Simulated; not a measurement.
## CuMo16S32: geometry relaxation (part 6 of 6)

The same run, continued: CuMo16S32 (defect cell, 49 atoms in the cell); DFT PBE, scalar-relativistic, plane waves, PAW, spin-polarised; cutoff 420 eV, 2×1×1 k-mesh, Gaussian smearing of 0.05 eV, collinear spins. The structure derives from an entry of the Crystallography Open Database.

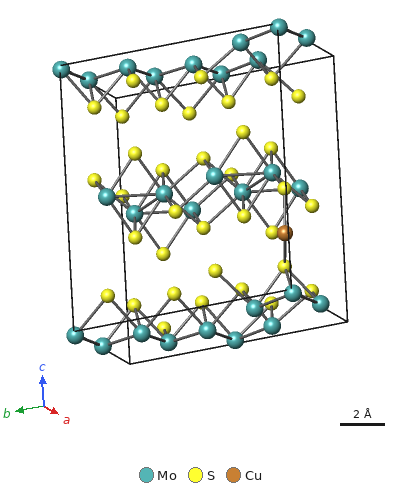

Figure 1. The geometry at step 26 of the log (ball-and-stick view of the cell of the calculation, seen at an oblique angle).

**Trajectory as extended XYZ, continued**
```
49
Lattice="6.3420 0.0000 0.0000 0.0000 10.9847 0.0000 -1.5855 -0.9154 12.2300" Properties=species:S:1:pos:R:3:forces:R:3 step=23 energy=-114818.73116
Mo    0.3338    0.0456   -0.1262   -0.1670   0.1144   0.0579
Mo    2.9741   -0.1325   -0.0132    0.1252  -0.1447   0.0203
Mo    1.5920    2.5020   -0.0462    0.0021   0.0598  -0.0641
Mo    1.6273    1.2122    6.2482   -0.3443  -0.0218   0.0078
Mo    4.7532    3.1600   -0.0231    0.0851  -0.0687  -0.0001
Mo    4.7161    1.2197    6.2764    0.3030   0.0288  -0.0887
Mo    3.3293    5.6976   -0.0516    0.0548   0.1310  -0.0032
Mo    3.1508    3.4280    6.0873    0.1792   0.0065   0.0178
Mo   -0.3144    5.6333    0.0184   -0.0078  -0.2143   0.1344
Mo   -0.0060    3.4027    6.0832   -0.0169   0.0648   0.0222
Mo    4.4508    8.2449    0.0383    0.1512  -0.0716   0.0764
Mo    4.7440    6.6542    6.1971    0.0571  -0.0436   0.0271
Mo    1.8057    8.2764   -0.0469   -0.0579   0.2869  -0.1867
Mo    1.5861    6.6591    6.2094    0.0026   0.0076  -0.0195
Mo    0.0102    8.8515    6.0766   -0.0268  -0.0101   0.0458
Mo    3.1842    8.8673    6.0562   -0.0617   0.0793  -0.0120
S     1.7168    0.9506    1.7013    0.0859   0.0765   0.0373
S     4.7770    1.0230    1.2067    0.0194   0.0164   0.1050
S     3.1394    3.7761    1.4957   -0.0179  -0.0053  -0.0279
S     3.1596    1.8603    7.9274   -0.0053  -0.0241  -0.0369
S     0.0461    3.7511    1.5180   -0.0089   0.0539   0.0149
S     0.0121    1.8411    7.9076   -0.0358  -0.0333   0.0197
S     4.7305    6.5434    1.7301   -0.0568  -0.0388  -0.0042
S     4.7721    4.5816    7.5340   -0.0690   0.0644  -0.0214
S     1.5572    6.4779    1.4710   -0.0802  -0.0663  -0.0276
S     1.5770    4.5919    7.5379   -0.0063  -0.0625  -0.0215
S    -0.0430    9.2048    1.3924    0.0498  -0.2251  -0.0610
S    -0.0065    7.2846    7.8625   -0.0104  -0.0026   0.0183
S     3.1664    9.2543    1.7138   -0.0419  -0.0280  -0.0044
S     3.1817    7.3222    7.8651    0.0016  -0.0222   0.0040
S     1.5919   10.0698    7.5061   -0.0080  -0.0022   0.0044
S     4.7577   10.0660    7.5112   -0.0155   0.0118  -0.0038
S    -0.0122   -0.0053    4.8721   -0.0032   0.0030  -0.1653
S     3.1839    0.0250    4.8023   -0.0068  -0.0957   0.0178
S     1.5867    2.7478    4.4235    0.0258   0.0675  -0.0124
S     1.6371    0.9290   10.6982   -0.0143   0.0008   0.0176
S     4.7490    2.7429    4.4351   -0.0247  -0.0146  -0.0654
S     4.7121    0.9773   10.6410   -0.0020  -0.0482  -0.0119
S     3.1744    5.4906    4.7401   -0.0131   0.0159   0.0151
S     3.0983    3.7941   10.4758   -0.0324   0.0218  -0.0193
S     0.0096    5.4812    4.7545   -0.0215   0.0126  -0.0199
S    -0.0703    3.6976   10.9156   -0.0103  -0.0085  -0.0070
S     4.7751    8.2658    4.4047   -0.0334  -0.0017  -0.0055
S     4.7164    6.4874   10.7545    0.0207   0.0140   0.0512
S     1.5835    8.2464    4.4010    0.0020   0.0056  -0.0051
S     1.5255    6.4074   10.4822    0.0388   0.0575   0.0185
S     0.0278    9.1131   10.4484    0.0065   0.0022   0.0200
S     3.2119    9.1671   10.7530    0.0075   0.0578   0.0124
Cu   -0.1569    0.1158    2.7006   -0.0186  -0.0076   0.1289
49
Lattice="6.3420 0.0000 0.0000 0.0000 10.9847 0.0000 -1.5855 -0.9154 12.2300" Properties=species:S:1:pos:R:3:forces:R:3 step=25 energy=-114818.79051
Mo    0.3285    0.0575   -0.1123    0.0017   0.0403   0.0311
Mo    2.9833   -0.1372   -0.0034    0.0520  -0.0514   0.0449
Mo    1.5929    2.5103   -0.0525    0.0096   0.0738  -0.0460
Mo    1.5997    1.2129    6.2418    0.0307  -0.0206   0.0052
Mo    4.7610    3.1494   -0.0213    0.0231  -0.0563   0.0198
Mo    4.7366    1.2202    6.2622   -0.0231  -0.0217   0.0021
Mo    3.3319    5.7101   -0.0589    0.0391   0.1091  -0.0283
Mo    3.1610    3.4230    6.0823    0.0494   0.0125  -0.0189
Mo   -0.3202    5.6046    0.0328   -0.0473  -0.1968   0.0912
Mo   -0.0038    3.4116    6.0805   -0.0221   0.0728  -0.0183
Mo    4.4622    8.2362    0.0505    0.0284  -0.1045   0.0551
Mo    4.7445    6.6545    6.2001    0.0221   0.0094  -0.0063
Mo    1.8159    8.3098   -0.0652    0.1012   0.2926  -0.1299
Mo    1.5825    6.6582    6.2098    0.0109  -0.0169   0.0144
Mo    0.0034    8.8511    6.0798   -0.0209   0.0285  -0.0171
Mo    3.1752    8.8713    6.0588   -0.0025  -0.0048   0.0150
S     1.7316    0.9652    1.7064    0.0072   0.0122   0.0259
S     4.7757    1.0247    1.2321   -0.0089  -0.0102   0.0400
S     3.1389    3.7798    1.4862   -0.0130  -0.0113  -0.0244
S     3.1585    1.8502    7.9105   -0.0132  -0.0021  -0.0256
S     0.0470    3.7491    1.5292   -0.0020   0.0174   0.0394
S     0.0039    1.8382    7.9088   -0.0033   0.0111  -0.0108
S     4.7211    6.5296    1.7361   -0.0360  -0.0280   0.0078
S     4.7611    4.5873    7.5303   -0.0041  -0.0181   0.0170
S     1.5470    6.4822    1.4498   -0.0491  -0.0288  -0.0651
S     1.5800    4.5850    7.5351   -0.0211   0.0024  -0.0077
S    -0.0292    9.1812    1.3897    0.0238  -0.0377  -0.0089
S    -0.0086    7.2845    7.8681   -0.0095   0.0125   0.0032
S     3.1674    9.2487    1.7196   -0.0059  -0.0239   0.0204
S     3.1795    7.3204    7.8667   -0.0086   0.0110   0.0033
S     1.5829   10.0721    7.5077   -0.0202   0.0129  -0.0015
S     4.7519   10.0706    7.5090   -0.0014   0.0080   0.0019
S    -0.0140   -0.0100    4.8532    0.0128  -0.0406  -0.0477
S     3.1788    0.0139    4.8079   -0.0252   0.0132   0.0011
S     1.5886    2.7596    4.4204   -0.0115  -0.0101   0.0018
S     1.6378    0.9258   10.7004   -0.0097  -0.0130   0.0021
S     4.7500    2.7445    4.4239    0.0136   0.0002  -0.0274
S     4.7131    0.9703   10.6368   -0.0033  -0.0366  -0.0211
S     3.1722    5.4922    4.7437   -0.0193   0.0001   0.0024
S     3.0940    3.7913   10.4749   -0.0227   0.0021  -0.0055
S     0.0049    5.4867    4.7487   -0.0095   0.0004  -0.0079
S    -0.0702    3.6997   10.9117   -0.0106  -0.0065  -0.0175
S     4.7654    8.2661    4.4069   -0.0016  -0.0185   0.0054
S     4.7249    6.4817   10.7755    0.0286   0.0032   0.0617
S     1.5781    8.2464    4.4023   -0.0284  -0.0186   0.0022
S     1.5393    6.4248   10.4791    0.0134  -0.0075  -0.0152
S     0.0251    9.1298   10.4513   -0.0307   0.0096   0.0000
S     3.2180    9.1726   10.7650   -0.0036   0.0257   0.0246
Cu   -0.1441    0.0961    2.6953    0.0208   0.0034   0.0122
49
Lattice="6.3420 0.0000 0.0000 0.0000 10.9847 0.0000 -1.5855 -0.9154 12.2300" Properties=species:S:1:pos:R:3:forces:R:3 step=26 energy=-114818.82740
Mo    0.3433    0.0836   -0.0873   -0.0428   0.0753  -0.1789
Mo    3.0097   -0.1313    0.0185   -0.1403   0.0564   0.0479
Mo    1.5685    2.5564   -0.0559   -0.0144  -0.1655  -0.0210
Mo    1.5943    1.2147    6.2345    0.0621   0.0249   0.0325
Mo    4.7552    3.0956   -0.0147    0.0000   0.1290  -0.0552
Mo    4.7366    1.2211    6.2517   -0.0260  -0.0100   0.0506
Mo    3.3240    5.7258   -0.0936    0.1041   0.0116   0.0727
Mo    3.1656    3.4243    6.0823    0.0043   0.0166  -0.0894
Mo   -0.3434    5.5098    0.0541    0.2019   0.1501   0.0381
Mo   -0.0056    3.4168    6.0764   -0.0084   0.0303  -0.0031
Mo    4.4948    8.2011    0.0741   -0.0588  -0.0539  -0.0727
Mo    4.7411    6.6587    6.2051   -0.0373   0.0105  -0.0251
Mo    1.8566    8.3876   -0.1130   -0.0145  -0.0140   0.1675
Mo    1.5739    6.6620    6.2158    0.0226   0.0425  -0.0190
Mo   -0.0080    8.8556    6.0786    0.0108  -0.0009   0.0073
Mo    3.1657    8.8765    6.0549    0.0231  -0.0851   0.0389
S     1.7531    0.9924    1.7142   -0.0041  -0.0164  -0.0233
S     4.7698    1.0104    1.2866    0.0342  -0.0025  -0.0434
S     3.1218    3.7858    1.4652   -0.0380   0.0269  -0.0044
S     3.1528    1.8471    7.8997   -0.0032  -0.0287   0.0397
S     0.0174    3.7283    1.5824   -0.0183  -0.1055  -0.1145
S    -0.0022    1.8405    7.9009    0.0076  -0.0179  -0.0094
S     4.7057    6.4854    1.7348   -0.0270   0.0240   0.0646
S     4.7558    4.5880    7.5357    0.0159  -0.0219  -0.0120
S     1.5161    6.4903    1.3628    0.0112  -0.0585   0.1328
S     1.5754    4.5850    7.5334   -0.0073   0.0121   0.0142
S     0.0134    9.1679    1.3865   -0.0541  -0.1005   0.0196
S    -0.0187    7.2975    7.8737    0.0063  -0.0257   0.0161
S     3.1886    9.2308    1.7265   -0.0550   0.0375  -0.0227
S     3.1726    7.3255    7.8660    0.0141   0.0430   0.0356
S     1.5699   10.0782    7.5025   -0.0021  -0.0275   0.0005
S     4.7366   10.0754    7.5059    0.0120  -0.0158  -0.0170
S    -0.0129   -0.0119    4.8432    0.0011   0.0052   0.0563
S     3.1753    0.0163    4.8004   -0.0302   0.0254   0.0002
S     1.5899    2.7678    4.4212   -0.0067  -0.0010  -0.0343
S     1.6168    0.9234   10.7014    0.0415  -0.0480   0.0982
S     4.7546    2.7473    4.4192   -0.0679   0.0472  -0.0359
S     4.7071    0.9516   10.6216    0.0527   0.0778   0.0873
S     3.1629    5.4948    4.7525   -0.0002   0.0164  -0.0220
S     3.0863    3.7671   10.4721    0.0055  -0.0947   0.0131
S    -0.0012    5.4933    4.7508   -0.0122   0.0022  -0.0075
S    -0.0779    3.7046   10.8726    0.0658   0.0643   0.0120
S     4.7572    8.2612    4.4051   -0.0339  -0.0051   0.0250
S     4.7568    6.4646   10.8334   -0.0530   0.0214  -0.0364
S     1.5636    8.2475    4.4037    0.0114  -0.0472  -0.0276
S     1.5753    6.4545   10.4644    0.0323  -0.0223  -0.1434
S     0.0242    9.1738   10.4470    0.0243   0.0504  -0.0204
S     3.2427    9.1791   10.8070    0.0284   0.0029  -0.0179
Cu   -0.0954    0.0821    2.6932   -0.0369  -0.0357  -0.0143
49
Lattice="6.3420 0.0000 0.0000 0.0000 10.9847 0.0000 -1.5855 -0.9154 12.2300" Properties=species:S:1:pos:R:3:forces:R:3 step=28 energy=-114818.85155
Mo    0.3439    0.0872   -0.1098    0.0146   0.0324  -0.0132
Mo    3.0049   -0.1338    0.0146   -0.0142   0.0332  -0.0012
Mo    1.5917    2.5429   -0.0611   -0.0163   0.0198   0.0238
Mo    1.5832    1.2159    6.2373    0.0126  -0.0046   0.0047
Mo    4.7769    3.1137   -0.0161   -0.0149  -0.0126   0.0051
Mo    4.7207    1.2207    6.2523   -0.0025   0.0057  -0.0012
Mo    3.3561    5.7302   -0.0829   -0.0081  -0.0148   0.0029
Mo    3.1492    3.4251    6.0774   -0.0058  -0.0059   0.0002
Mo   -0.3064    5.5322    0.0618   -0.0249  -0.0191  -0.0088
Mo   -0.0226    3.4168    6.0755   -0.0023   0.0069  -0.0163
Mo    4.4966    8.2083    0.0676    0.0061   0.0064  -0.0084
Mo    4.7257    6.6570    6.2084    0.0083   0.0057   0.0007
Mo    1.8589    8.3766   -0.1052    0.0048   0.0271   0.0055
Mo    1.5634    6.6615    6.2204   -0.0074   0.0051   0.0062
Mo   -0.0193    8.8533    6.0828    0.0090  -0.0133   0.0021
Mo    3.1534    8.8727    6.0627    0.0009  -0.0059  -0.0039
S     1.7466    0.9815    1.7071    0.0013  -0.0126  -0.0175
S     4.7781    1.0094    1.2658   -0.0041   0.0090  -0.0047
S     3.1387    3.7889    1.4646    0.0054  -0.0085   0.0035
S     3.1404    1.8468    7.9028   -0.0076   0.0062  -0.0100
S     0.0427    3.7195    1.5669    0.0012  -0.0095   0.0169
S    -0.0163    1.8396    7.9004    0.0057  -0.0063  -0.0114
S     4.7303    6.4993    1.7420    0.0016   0.0056   0.0154
S     4.7411    4.5839    7.5336    0.0015   0.0001  -0.0009
S     1.5475    6.4866    1.3925    0.0136   0.0012   0.0026
S     1.5601    4.5829    7.5343    0.0005   0.0042  -0.0021
S     0.0101    9.1635    1.3763    0.0028   0.0136   0.0049
S    -0.0309    7.2910    7.8782   -0.0002  -0.0038  -0.0116
S     3.1873    9.2352    1.7242    0.0022  -0.0118   0.0110
S     3.1619    7.3284    7.8747   -0.0025  -0.0088  -0.0077
S     1.5574   10.0762    7.5064   -0.0046   0.0017  -0.0029
S     4.7271   10.0751    7.5079    0.0019  -0.0036  -0.0036
S    -0.0278   -0.0143    4.8456    0.0037   0.0151   0.0170
S     3.1572    0.0141    4.8056   -0.0070   0.0041  -0.0146
S     1.5713    2.7636    4.4186    0.0000   0.0030  -0.0100
S     1.6478    0.9153   10.7087    0.0156   0.0005   0.0059
S     4.7324    2.7494    4.4151    0.0045   0.0081  -0.0058
S     4.7318    0.9725   10.6160    0.0091  -0.0040   0.0031
S     3.1485    5.4985    4.7503   -0.0008  -0.0046  -0.0030
S     3.1167    3.7731   10.4770    0.0086   0.0094   0.0156
S    -0.0162    5.4945    4.7536    0.0030  -0.0038  -0.0056
S    -0.0422    3.7139   10.8863   -0.0005  -0.0136   0.0002
S     4.7407    8.2621    4.4129    0.0026  -0.0028  -0.0128
S     4.7619    6.4700   10.8251    0.0026  -0.0008   0.0004
S     1.5531    8.2416    4.4075   -0.0053  -0.0013  -0.0071
S     1.5809    6.4465   10.4600    0.0018  -0.0099   0.0127
S     0.0349    9.1683   10.4401    0.0086  -0.0108   0.0082
S     3.2466    9.1784   10.7931   -0.0146  -0.0113   0.0111
Cu   -0.1106    0.0685    2.6880   -0.0105  -0.0198   0.0047
```

**Results in brief**

| quantity | value |
| --- | --- |
| outcome | converged |
| electrons treated | 435 |
| free energy | −114818.8515 eV |
| Fermi energy | 11.070 eV |
| net moment of the cell | 0.00 μB |
| integrated absolute moment | 0.00 μB |
| final volume | 852.00 Å³ |
| largest force (length of the vector) at the end | 0.038 eV/Å |
| wall time | 12 min (CPU time 48 min) |
| peak memory | 3.8 GiB |

**Remarks**

Warnings of the run: starting moments were lost or changed. The k-point mesh may be coarse for a cell of this size, so the results may not be converged.

Hardware: 4 threads of Arm Neoverse V2. The host was shared with other jobs. The program was a development build.
